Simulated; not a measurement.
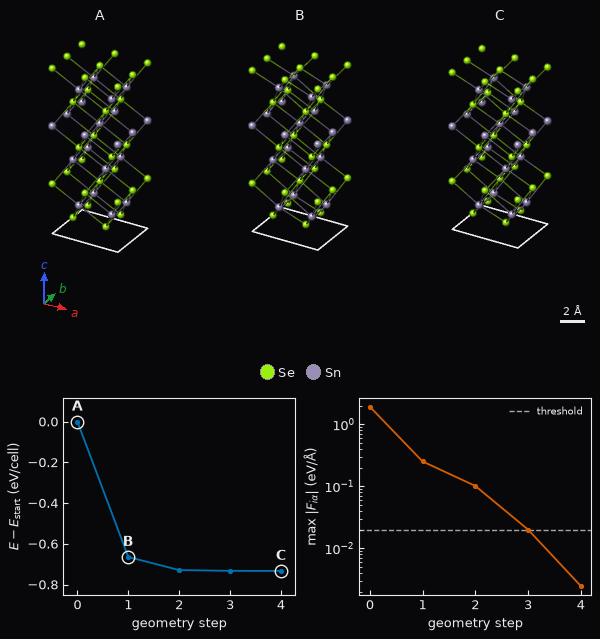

Frames of a relaxation of a slab of composition Sn4Se5 (cut from the Fm-3m phase), marked on the history of the run. Style: ball-and-stick. Shown: the 2 × 2 repeat of the cell, outlined in the plane, without the vacuum, slightly off an axis.

Case: (1 1 1) slab, atoms relaxed. The slab is the (1 1 1) face of SnSe.

Theory: DFT PBEsol, scalar-relativistic, plane waves, PAW.

The input:
```yaml
crystal:
  lattice:
    - [4.2041099661, 0.0, 0.0]
    - [-2.102054983, 3.6408660309, 0.0]
    - [0.0, 0.0, 28.7305656526]
  atoms:
    - { symbol: Se, position: [0.3333333333, 0.6666666667, 0.2610460264] }
    - { symbol: Sn, position: [0.6666666667, 0.3333333333, 0.3207845198] }
    - { symbol: Se, position: [0.0, 0.0, 0.3805230132] }
    - { symbol: Sn, position: [0.3333333333, 0.6666666667, 0.4402615066] }
    - { symbol: Se, position: [0.6666666667, 0.3333333333, 0.5] }
    - { symbol: Sn, position: [0.0, 0.0, 0.5597384934] }
    - { symbol: Se, position: [0.3333333333, 0.6666666667, 0.6194769868] }
    - { symbol: Sn, position: [0.6666666667, 0.3333333333, 0.6792154802] }
    - { symbol: Se, position: [0.0, 0.0, 0.7389539736] }
basis:
  ecutwfc: 420
kpoints:
  mp_grid: { grid: [9, 9, 1] }
hamiltonian:
  xc: pbesol
scf:
  occupations: { method: gaussian, width: 0.05 }
output:
  forces: true
  eigenvalues: true
relax:
  adjacent_minimum: "off"
  f_tol: 0.02
  max_steps: 60
efield:
  axis: 3
  dipole_correction: true
  ramp_width: 0.04
```

Command:
```bash
dft run input.yaml --threads 1 --pin off --max-ram 2560MiB --backend cpu --events-out ev --progress --plain --runs-dir out
```

Describe the path.

Answer. The largest moves relative to the structure's centre, 0.38 Å, are those of Se1 and Se9. Se1 goes along the normal (+c). By element the largest moves are Se 0.38 Å, Sn 0.03 Å. The lattice vectors keep their values. Some distances before and after: Se1–Sn2 2.973 → 2.780 Å, Se7–Sn8 2.973 → 3.103 Å, Se3–Sn4 2.973 → 2.857 Å, Se5–Sn6 2.973 → 2.958 Å. Bond angles that change, for instance: Se1–Sn2–Se3 180.0° → 170.7°, Se1–Sn2–Se1 90.0° → 98.2°, Sn2–Se1–Sn2 90.0° → 98.2°. After 4 geometry steps the energy has fallen by 0.733 eV per cell of the calculation. The largest force component goes from 1.9 to 0.0025 eV/Å. From step 0 to 1: Se atoms move most (0.19 Å), energy −0.665 eV per cell of the calculation. From step 1 to 4: Sn and Se atoms move most (0.19 Å), energy −68.6 meV per cell of the calculation.

Run time: a run of the PBEsol relaxation behind this (9 atoms in its input) took 7.7 min (wall time) on one thread of Intel Xeon at 2.5 GHz (Skylake/Cascade Lake), with a peak memory of 0.8 GiB. The host was shared, so the time is rough. The program was a development build.
